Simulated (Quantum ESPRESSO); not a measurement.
Single-point calculation of Al

- system: Al (Fm-3m, 1 atom in the cell)
- method: Kohn-Sham DFT of a periodic cell, PBE with D3(BJ), PseudoDojo 0.4.1 SR PBE standard, no spin polarisation (Quantum ESPRESSO 7.5)

The structure derives from an entry of the Crystallography Open Database. The volume is scaled by 1.02.

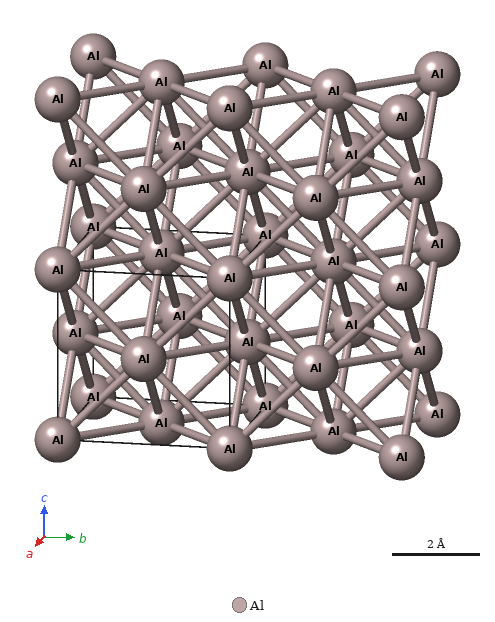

**Figure 1.** The structure (ball-and-stick view of the cell 4 times as large as that of the calculation, set on its symmetry axes, repeated 1 × 2 × 2, seen slightly off an axis). Near neighbours in the crystal (not all of them lie inside the picture): Al has 12 Al at 2.88 Å.

### Summary

```json
{"quantity": "outcome", "value": "converged"}
{"quantity": "space group (tolerance 0.01 Å)", "value": "Fm-3m (225)"}
{"quantity": "electrons treated", "value": "3"}
{"quantity": "free energy", "value": "−63.3835 eV"}
{"quantity": "Fermi energy", "value": "7.678 eV"}
{"quantity": "gap on the k-point mesh", "value": "none (metallic)"}
{"quantity": "pressure", "value": "−5.04 GPa"}
{"quantity": "largest force (length of the vector)", "value": "under 0.001 eV/Å"}
{"quantity": "hardware", "value": "1 thread of Intel Xeon @ 2.50GHz (Skylake/Cascade Lake), 16 GiB of memory available, shared host"}
{"quantity": "wall time", "value": "3.9 s"}
{"quantity": "peak memory", "value": "0.09 GiB"}
```

The cell is under a tension of 5.0 GPa at this level, so it is not at its equilibrium volume.

### The input
```
&CONTROL
  calculation = 'scf'
  prefix = 'pwscf'
  outdir = './tmp'
  pseudo_dir = './pseudo'
  tprnfor = .true.
  tstress = .true.
  disk_io = 'nowf'
/
&SYSTEM
  ibrav = 0
  nat = 1
  ntyp = 1
  ecutwfc = 40
  nbnd = 6
  occupations = 'smearing'
  smearing = 'fd'
  degauss = 0.00367493
  vdw_corr = 'grimme-d3'
  dftd3_version = 4
/
&ELECTRONS
  conv_thr = 2d-10
  electron_maxstep = 120
  mixing_beta = 0.5
/
ATOMIC_SPECIES
Al    26.9815 Al.upf
CELL_PARAMETERS angstrom
   0.0000000000    2.0382146954    2.0382146954
   2.0382146954    0.0000000000    2.0382146954
   2.0382146954    2.0382146954    0.0000000000
ATOMIC_POSITIONS crystal
Al     0.0000000000    0.0000000000    0.0000000000
K_POINTS automatic
11 11 11 0 0 0
```

Command:
```bash
OMP_NUM_THREADS=1 pw.x -in pw.in > pw.out
```

### The program's output
```
This program is part of the open-source Quantum ESPRESSO suite
     for quantum simulation of materials; please cite
         "P. Giannozzi et al., J. Phys.:Condens. Matter 21 395502 (2009);
         "P. Giannozzi et al., J. Phys.:Condens. Matter 29 465901 (2017);
         "P. Giannozzi et al., J. Chem. Phys. 152 154105 (2020);
          URL
     in publications or presentations arising from this work. More details at

     Message from routine setup:
     using ibrav=0 with symmetry is DISCOURAGED, use correct ibrav instead

     G-vector sticks info
     --------------------
     sticks:   dense  smooth     PW     G-vecs:    dense   smooth      PW
     Sum         313     313    109                 3839     3839     749

     Using Slab Decomposition

     bravais-lattice index     =            0
     lattice parameter (alat)  =       5.4471  a.u.
     unit-cell volume          =     114.2816 (a.u.)^3
     number of atoms/cell      =            1
     number of atomic types    =            1
     number of electrons       =         3.00
     number of Kohn-Sham states=            6
     kinetic-energy cutoff     =      40.0000  Ry
     charge density cutoff     =     160.0000  Ry
     scf convergence threshold =      2.0E-10
     mixing beta               =       0.5000
     number of iterations used =            8  plain     mixing
     Exchange-correlation= PBE
                           (   1   4   3   4   0   0   0)

     celldm(1)=   5.447080  celldm(2)=   0.000000  celldm(3)=   0.000000
     celldm(4)=   0.000000  celldm(5)=   0.000000  celldm(6)=   0.000000

     crystal axes: (cart. coord. in units of alat)
               a(1) = (   0.000000   0.707107   0.707107 )
               a(2) = (   0.707107   0.000000   0.707107 )
               a(3) = (   0.707107   0.707107   0.000000 )

     reciprocal axes: (cart. coord. in units 2 pi/alat)
               b(1) = ( -0.707107  0.707107  0.707107 )
               b(2) = (  0.707107 -0.707107  0.707107 )
               b(3) = (  0.707107  0.707107 -0.707107 )

     PseudoPot. # 1 for Al read from file:
     Al.upf
     Pseudo is Norm-conserving + core correction, Zval =  3.0
     Generated using ONCVPSP code by D. R. Hamann
     Using radial grid of 1876 points,  6 beta functions with:
                l(1) =   0
                l(2) =   0
                l(3) =   1
                l(4) =   1
                l(5) =   2
                l(6) =   2

     atomic species   valence    mass     pseudopotential
     Al                3.00    26.98150     Al( 1.00)

     48 Sym. Ops., with inversion, found

   Cartesian axes

     site n.     atom                  positions (alat units)
         1        Al     tau(   1) = (   0.0000000   0.0000000   0.0000000  )

     --------------------------------------------
     DFT-D3 Dispersion Correction (3-body terms):
     --------------------------------------------
       Reference C6 values for interpolation:

         atom   Coordination number   C6
         Al         0.000          1081.08
         Al         0.965           875.51
         Al         1.931           513.50
         Al         2.915           307.19

       Values used:

         atom   Coordination number  R0_AB[au]  C6      C8
         Al         8.244            3.789    307.19  29441.29

         Molecular C6 ( Ry / a.u.^6 ) =       307.19

     number of k points=    56  Fermi-Dirac smearing, width (Ry)=  0.0037
                       cart. coord. in units 2pi/alat
        k(    1) = (   0.0000000   0.0000000   0.0000000), wk =   0.0015026
        k(    2) = (   0.0642824   0.0642824  -0.0642824), wk =   0.0120210
        k(    3) = (   0.1285649   0.1285649  -0.1285649), wk =   0.0120210
        k(    4) = (   0.1928473   0.1928473  -0.1928473), wk =   0.0120210
        k(    5) = (   0.2571297   0.2571297  -0.2571297), wk =   0.0120210
        k(    6) = (   0.3214122   0.3214122  -0.3214122), wk =   0.0120210
        k(    7) = (   0.1285649   0.0000000  -0.0000000), wk =   0.0090158
        k(    8) = (   0.1928473   0.0642824  -0.0642824), wk =   0.0360631
        k(    9) = (   0.2571297   0.1285649  -0.1285649), wk =   0.0360631
        k(   10) = (   0.3214122   0.1928473  -0.1928473), wk =   0.0360631
        k(   11) = (   0.3856946   0.2571297  -0.2571297), wk =   0.0360631
        k(   12) = (  -0.2571297  -0.3856946   0.3856946), wk =   0.0360631
        k(   13) = (  -0.1928473  -0.3214122   0.3214122), wk =   0.0360631
        k(   14) = (  -0.1285649  -0.2571297   0.2571297), wk =   0.0360631
        k(   15) = (  -0.0642824  -0.1928473   0.1928473), wk =   0.0360631
        k(   16) = (  -0.0000000  -0.1285649   0.1285649), wk =   0.0180316
        k(   17) = (   0.2571297   0.0000000  -0.0000000), wk =   0.0090158
        k(   18) = (   0.3214122   0.0642824  -0.0642824), wk =   0.0360631
        k(   19) = (   0.3856946   0.1285649  -0.1285649), wk =   0.0360631
        k(   20) = (   0.4499770   0.1928473  -0.1928473), wk =   0.0360631
        k(   21) = (  -0.1928473  -0.4499770   0.4499770), wk =   0.0360631
        k(   22) = (  -0.1285649  -0.3856946   0.3856946), wk =   0.0360631
        k(   23) = (  -0.0642824  -0.3214122   0.3214122), wk =   0.0360631
        k(   24) = (   0.0000000  -0.2571297   0.2571297), wk =   0.0180316
        k(   25) = (   0.3856946   0.0000000  -0.0000000), wk =   0.0090158
        k(   26) = (   0.4499770   0.0642824  -0.0642824), wk =   0.0360631
        k(   27) = (   0.5142595   0.1285649  -0.1285649), wk =   0.0360631
        k(   28) = (  -0.1285649  -0.5142595   0.5142595), wk =   0.0360631
        k(   29) = (  -0.0642824  -0.4499770   0.4499770), wk =   0.0360631
        k(   30) = (  -0.0000000  -0.3856946   0.3856946), wk =   0.0180316
        k(   31) = (   0.5142595   0.0000000  -0.0000000), wk =   0.0090158
        k(   32) = (   0.5785419   0.0642824  -0.0642824), wk =   0.0360631
        k(   33) = (  -0.0642824  -0.5785419   0.5785419), wk =   0.0360631
        k(   34) = (  -0.0000000  -0.5142595   0.5142595), wk =   0.0180316
        k(   35) = (   0.6428243  -0.0000000   0.0000000), wk =   0.0090158
        k(   36) = (  -0.0000000  -0.6428243   0.6428243), wk =   0.0180316
        k(   37) = (   0.2571297   0.1285649   0.0000000), wk =   0.0360631
        k(   38) = (   0.3214122   0.1928473  -0.0642824), wk =   0.0721262
        k(   39) = (   0.3856946   0.2571297  -0.1285649), wk =   0.0721262
        k(   40) = (  -0.2571297  -0.3856946   0.5142595), wk =   0.0721262
        k(   41) = (   0.3856946   0.1285649  -0.0000000), wk =   0.0360631
        k(   42) = (   0.4499770   0.1928473  -0.0642824), wk =   0.0721262
        k(   43) = (  -0.1928473  -0.4499770   0.5785419), wk =   0.0721262
        k(   44) = (  -0.1285649  -0.3856946   0.5142595), wk =   0.0721262
        k(   45) = (  -0.0642824  -0.3214122   0.4499770), wk =   0.0721262
        k(   46) = (   0.0000000  -0.2571297   0.3856946), wk =   0.0360631
        k(   47) = (   0.5142595   0.1285649   0.0000000), wk =   0.0360631
        k(   48) = (  -0.1285649  -0.5142595   0.6428243), wk =   0.0721262
        k(   49) = (  -0.0642824  -0.4499770   0.5785419), wk =   0.0721262
        k(   50) = (   0.0000000  -0.3856946   0.5142595), wk =   0.0360631
        k(   51) = (  -0.0642824  -0.5785419   0.7071068), wk =   0.0360631
        k(   52) = (  -0.0000000  -0.5142595   0.6428243), wk =   0.0360631
        k(   53) = (  -0.1928473  -0.4499770   0.7071068), wk =   0.0360631
        k(   54) = (  -0.1285649  -0.3856946   0.6428243), wk =   0.0721262
        k(   55) = (  -0.0642824  -0.4499770   0.7071068), wk =   0.0360631
        k(   56) = (   0.0000000  -0.3856946   0.6428243), wk =   0.0360631

     Dense  grid:     3839 G-vectors     FFT dimensions: (  24,  24,  24)

     Initial potential from superposition of free atoms

     starting charge       2.9976, renormalised to       3.0000
     Starting wfcs are    4 randomized atomic wfcs +    2 random wfcs

     Self-consistent Calculation

     iteration #  1     ecut=    40.00 Ry     beta= 0.50
     Davidson diagonalization with overlap
     ethr =  1.00E-02,  avg # of iterations =  6.0

     Threshold (ethr) on eigenvalues was too large:
     Diagonalizing with lowered threshold

     Davidson diagonalization with overlap
     ethr =  1.94E-04,  avg # of iterations =  3.5

     total energy              =      -4.65888479 Ry
     estimated scf accuracy    <       0.00574724 Ry

     iteration #  2     ecut=    40.00 Ry     beta= 0.50
     Davidson diagonalization with overlap
     ethr =  1.92E-04,  avg # of iterations =  1.0

     total energy              =      -4.65856396 Ry
     estimated scf accuracy    <       0.00129061 Ry

     iteration #  3     ecut=    40.00 Ry     beta= 0.50
     Davidson diagonalization with overlap
     ethr =  4.30E-05,  avg # of iterations =  1.4

     total energy              =      -4.65859673 Ry
     estimated scf accuracy    <       0.00000190 Ry

     iteration #  4     ecut=    40.00 Ry     beta= 0.50
     Davidson diagonalization with overlap
     c_bands:  1 eigenvalues not converged
     c_bands:  1 eigenvalues not converged
     ethr =  6.35E-08,  avg # of iterations =  4.9

     total energy              =      -4.65859931 Ry
     estimated scf accuracy    <       0.00000003 Ry

     iteration #  5     ecut=    40.00 Ry     beta= 0.50
     Davidson diagonalization with overlap
     ethr =  1.00E-09,  avg # of iterations =  2.4

     total energy              =      -4.65859933 Ry
     estimated scf accuracy    <          2.0E-09 Ry

     iteration #  6     ecut=    40.00 Ry     beta= 0.50
     Davidson diagonalization with overlap
     ethr =  6.57E-11,  avg # of iterations =  1.5

     End of self-consistent calculation

          k = 0.0000 0.0000 0.0000 (   531 PWs)   bands (ev):

    -3.2962  20.1307  20.1307  21.4152  21.4152  21.4153

          k = 0.0643 0.0643-0.0643 (   513 PWs)   bands (ev):

    -3.0755  17.2129  19.4528  19.4528  22.1494  22.4223

          k = 0.1286 0.1286-0.1286 (   489 PWs)   bands (ev):

    -2.4154  13.6134  18.7154  18.7154  21.9401  23.2526

          k = 0.1928 0.1928-0.1928 (   486 PWs)   bands (ev):

    -1.3216  10.2308  18.3065  18.3065  21.7389  21.7653

          k = 0.2571 0.2571-0.2571 (   492 PWs)   bands (ev):

     0.1964   7.1657  18.2597  18.2597  20.3613  20.3613

          k = 0.3214 0.3214-0.3214 (   483 PWs)   bands (ev):

     2.1255   4.4589  18.5761  18.5761  19.3050  19.3051

          k = 0.1286 0.0000-0.0000 (   515 PWs)   bands (ev):

    -3.0020  18.1955  18.1955  18.5535  20.7611  23.7729

          k = 0.1928 0.0643-0.0643 (   501 PWs)   bands (ev):

    -2.4886  14.9211  17.2770  18.6268  21.0918  21.8452

          k = 0.2571 0.1286-0.1286 (   495 PWs)   bands (ev):

    -1.5398  11.4882  16.7256  18.2778  19.5518  23.2493

          k = 0.3214 0.1928-0.1928 (   498 PWs)   bands (ev):

    -0.1638   8.3258  16.5476  17.9589  18.1551  22.7910

          k = 0.3857 0.2571-0.2571 (   487 PWs)   bands (ev):

     1.6275   5.5033  16.7289  16.7447  18.3897  21.6330

          k =-0.2571-0.3857 0.3857 (   482 PWs)   bands (ev):

     3.0402   3.8316  15.8794  17.3167  19.0083  20.8235

          k =-0.1928-0.3214 0.3214 (   495 PWs)   bands (ev):

     0.9853   6.4024  15.4189  18.2583  20.0057  20.3838

          k =-0.1286-0.2571 0.2571 (   493 PWs)   bands (ev):

    -0.6692   9.3386  15.3531  19.5264  20.3477  21.3594

          k =-0.0643-0.1928 0.1928 (   497 PWs)   bands (ev):

    -1.9040  12.5814  15.6951  20.4502  21.2780  22.9411

          k =-0.0000-0.1286 0.1286 (   505 PWs)   bands (ev):

    -2.7084  15.7603  16.7127  20.7024  21.7012  22.8383

          k = 0.2571 0.0000-0.0000 (   496 PWs)   bands (ev):

    -2.1229  16.2122  16.2122  16.4175  19.1112  19.4738

          k = 0.3214 0.0643-0.0643 (   487 PWs)   bands (ev):

    -1.3217  13.0620  15.5255  16.8601  17.0574  19.9800

          k = 0.3857 0.1286-0.1286 (   491 PWs)   bands (ev):

    -0.0921   9.8616  15.2163  15.2353  16.8568  22.0883

          k = 0.4500 0.1928-0.1928 (   487 PWs)   bands (ev):

     1.5548   6.9479  13.8438  15.2851  17.0060  24.3247

          k =-0.1928-0.4500 0.4500 (   487 PWs)   bands (ev):

     3.5957   4.3933  12.8464  15.7312  17.5249  23.4178

          k =-0.1286-0.3857 0.3857 (   492 PWs)   bands (ev):

     2.1956   6.0399  12.2587  16.5546  18.4333  22.8597

          k =-0.0643-0.3214 0.3214 (   494 PWs)   bands (ev):

     0.4117   8.7961  12.1184  17.7509  19.7151  22.6487

          k = 0.0000-0.2571 0.2571 (   491 PWs)   bands (ev):

    -0.9588  11.4490  12.8233  19.3018  21.3164  22.4076

          k = 0.3857 0.0000-0.0000 (   488 PWs)   bands (ev):

    -0.6696  14.7071  14.7071  14.7147  14.7173  18.0845

          k = 0.4500 0.0643-0.0643 (   488 PWs)   bands (ev):

     0.4103  11.7067  12.7862  14.2686  15.5618  18.8073

          k = 0.5143 0.1286-0.1286 (   484 PWs)   bands (ev):

     1.9068   8.7632  11.2386  14.2089  15.7850  21.1779

          k =-0.1286-0.5143 0.5143 (   484 PWs)   bands (ev):

     3.7988   6.1163  10.0988  14.5277  16.2165  24.0679

          k =-0.0643-0.4500 0.4500 (   487 PWs)   bands (ev):

     3.8141   6.0511   9.4137  15.2249  17.0188  25.6925

          k =-0.0000-0.3857 0.3857 (   492 PWs)   bands (ev):

     1.9114   8.1877   9.6206  16.3005  18.2005  25.2060

          k = 0.5143 0.0000-0.0000 (   484 PWs)   bands (ev):

     1.3373  10.6774  13.5646  13.7019  13.7019  17.0825

          k = 0.5785 0.0643-0.0643 (   478 PWs)   bands (ev):

     2.6751   8.9751  10.9159  13.5146  14.7330  18.0607

          k =-0.0643-0.5785 0.5785 (   483 PWs)   bands (ev):

     4.3803   7.6779   8.2859  13.7056  15.2308  20.7012

          k =-0.0000-0.5143 0.5143 (   490 PWs)   bands (ev):

     5.8124   6.0161   7.4012  14.2752  15.9443  23.8652

          k = 0.6428-0.0000 0.0000 (   472 PWs)   bands (ev):

     3.8246   7.1681  12.9848  13.1998  13.1998  16.5547

          k =-0.0000-0.6428 0.6428 (   476 PWs)   bands (ev):

     4.9327   6.2101  10.6408  13.2635  14.4543  17.8053

          k = 0.2571 0.1286 0.0000 (   496 PWs)   bands (ev):

    -1.8311  13.6177  14.7817  19.3289  19.4823  21.2002

          k = 0.3214 0.1928-0.0643 (   491 PWs)   bands (ev):

    -0.7416  10.6967  13.9226  17.4935  19.6963  22.6714

          k = 0.3857 0.2571-0.1286 (   488 PWs)   bands (ev):

     0.7701   7.6952  13.8154  16.0003  19.7470  21.9612

          k =-0.2571-0.3857 0.5143 (   486 PWs)   bands (ev):

     2.6900   5.0125  14.1217  14.8990  20.0847  20.9158

          k = 0.3857 0.1286-0.0000 (   490 PWs)   bands (ev):

    -0.3806  11.9952  13.2311  15.0041  17.9541  19.9232

          k = 0.4500 0.1928-0.0643 (   489 PWs)   bands (ev):

     0.9836   9.3343  12.5702  13.3738  18.4798  21.7392

          k =-0.1928-0.4500 0.5785 (   488 PWs)   bands (ev):

     2.7569   6.5903  12.0061  12.8212  18.8187  23.5476

          k =-0.1286-0.3857 0.5143 (   482 PWs)   bands (ev):

     4.1540   4.9370  11.1747  13.3798  19.4559  22.8484

          k =-0.0643-0.3214 0.4500 (   489 PWs)   bands (ev):

     2.1236   7.4256  10.7715  14.3665  20.4367  22.3372

          k = 0.0000-0.2571 0.3857 (   492 PWs)   bands (ev):

     0.4832   9.8189  11.2371  15.7454  21.6653  21.6899

          k = 0.5143 0.1286 0.0000 (   478 PWs)   bands (ev):

     1.6223  10.9091  10.9205  12.2496  16.8955  18.9858

          k =-0.1286-0.5143 0.6428 (   482 PWs)   bands (ev):

     3.2385   8.4975   9.5497  11.8453  17.7029  21.0642

          k =-0.0643-0.4500 0.5785 (   490 PWs)   bands (ev):

     5.2033   6.0384   8.5837  12.2570  18.3144  23.9918

          k = 0.0000-0.3857 0.5143 (   483 PWs)   bands (ev):

     3.8819   7.1014   8.5079  13.1107  19.2163  25.6817

          k =-0.0643-0.5785 0.7071 (   480 PWs)   bands (ev):

     4.1028   7.4444  10.3651  11.6977  16.3613  18.4931

          k =-0.0000-0.5143 0.6428 (   487 PWs)   bands (ev):

     5.4742   6.7669   8.2692  11.5705  17.4395  20.8293

          k =-0.1928-0.4500 0.7071 (   489 PWs)   bands (ev):

     2.4741   8.7318  10.1225  11.8285  20.6696  22.1010

          k =-0.1286-0.3857 0.6428 (   491 PWs)   bands (ev):

     4.3578   6.6000   9.8880  10.7355  21.5583  22.4471

          k =-0.0643-0.4500 0.7071 (   486 PWs)   bands (ev):

     4.9345   8.1884   8.2363   9.6972  20.1504  21.7618

          k = 0.0000-0.3857 0.6428 (   491 PWs)   bands (ev):

     6.3035   6.5587   7.9189   9.7490  21.3580  24.1125

     the Fermi energy is     7.6779 ev

!    total energy              =      -4.65859933 Ry
     estimated scf accuracy    <          2.1E-11 Ry
     smearing contrib. (-TS)   =      -0.00029698 Ry
     internal energy E=F+TS    =      -4.65830235 Ry

     The total energy is F=E-TS. E is the sum of the following terms:
     one-electron contribution =       2.86718263 Ry
     hartree contribution      =       0.00706863 Ry
     xc contribution           =      -2.15302429 Ry
     ewald contribution        =      -5.35660964 Ry
     DFT-D3 Dispersion         =      -0.02291967 Ry

     convergence has been achieved in   6 iterations

     Forces acting on atoms (cartesian axes, Ry/au):

     atom    1 type  1   force =     0.00000000    0.00000000    0.00000000

     Total force =     0.000000     Total SCF correction =     0.000000

     Computing stress (Cartesian axis) and pressure

          total   stress  (Ry/bohr**3)                   (kbar)     P=      -50.42
  -0.00034278   0.00000000   0.00000000          -50.42        0.00        0.00
   0.00000000  -0.00034278  -0.00000000            0.00      -50.42       -0.00
   0.00000000   0.00000000  -0.00034278            0.00        0.00      -50.42

=------------------------------------------------------------------------------=
   JOB DONE.
=------------------------------------------------------------------------------=
```

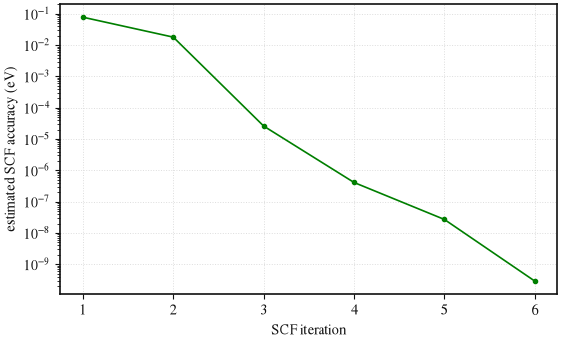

**Figure 2.** Convergence of the self-consistent field: estimated SCF accuracy against the iteration. The field takes 6 iterations in all.
